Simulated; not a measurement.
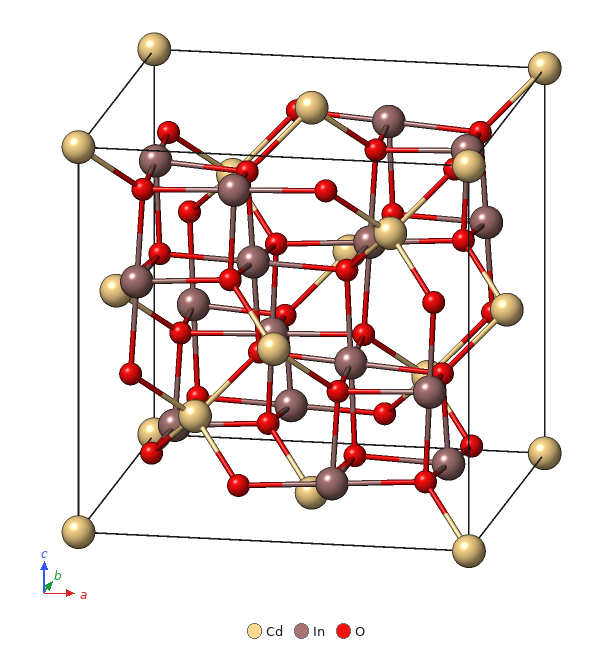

The figure gives a ball-and-stick picture of the atoms, viewed slightly off an axis. The conventional unit cell is drawn as a box.

CdIn2O4, spinel, space group Fd-3m (No. 227), a = 9.201 Å, b = 9.201 Å, c = 9.201 Å, α = 90.00°, β = 90.00°, γ = 90.00°. The structure was taken from a structure listed in the Materials Project. Earlier steps of the study, as a rule a relaxation of our own, may have changed the cell and positions, so they can lie some per cent off the listed ones. It was the input of a calculation with the program.

This one geometry was computed with an electronic-structure code (DFT, plane waves, PAW) at five levels of theory: HSE06, PBE0, PBE with spin-orbit coupling, r2SCAN and PBE. It was relaxed beforehand with r2SCAN.

**Which level gives the highest pressure at this volume, and what does that say about its equilibrium volume?**

Highest: PBE with spin-orbit coupling (5.4 GPa) and PBE (5.4 GPa), which points to the largest equilibrium volume. Lowest, with the smallest volume: HSE06 (-0.6 GPa) and PBE0 (-0.8 GPa). Levels within 0.5 GPa of each other can't be told apart.

**How does the band gap change with the level of theory?**

PBE with spin-orbit coupling: a gap of 1.06 eV, indirect; PBE: a gap of 1.07 eV, indirect; r2SCAN: a gap of 1.57 eV, indirect; HSE06: a gap of 2.53 eV, indirect; PBE0: a gap of 3.21 eV, indirect.

**Collect the results in a table.**

| level | cutoff (eV) | k-mesh of the run's cell | gap (eV) | pressure (GPa) |
| --- | --- | --- | --- | --- |
| HSE06 | 420 | 4×4×4 | 2.53 | -0.6 |
| PBE0 | 420 | 4×4×4 | 3.21 | -0.8 |
| PBE with spin-orbit coupling | 420 | 6×6×6 | 1.06 | 5.4 |
| r2SCAN | 500 | 6×6×6 | 1.57 | 0.0 |
| PBE | 420 | 6×6×6 | 1.07 | 5.4 |

Gaps are taken on the k-mesh, the band path or extra points of each run.

Run times: 5 timed runs behind this (inputs of 14 atoms) took 5.6 s to 1.8 min of wall time each (median 7.3 s), on one NVIDIA H100 GPU, with 2 threads of AMD EPYC 7R13 (Zen 3). Of these: PBE band structure, 5.6 s; r2SCAN single point, 7.3 s; PBE0 single point, 99 s; HSE06 single point, 1.8 min. The times give a sense of scale, and aren't a controlled comparison. The hosts were shared, so the times are rough. The program was a development build.
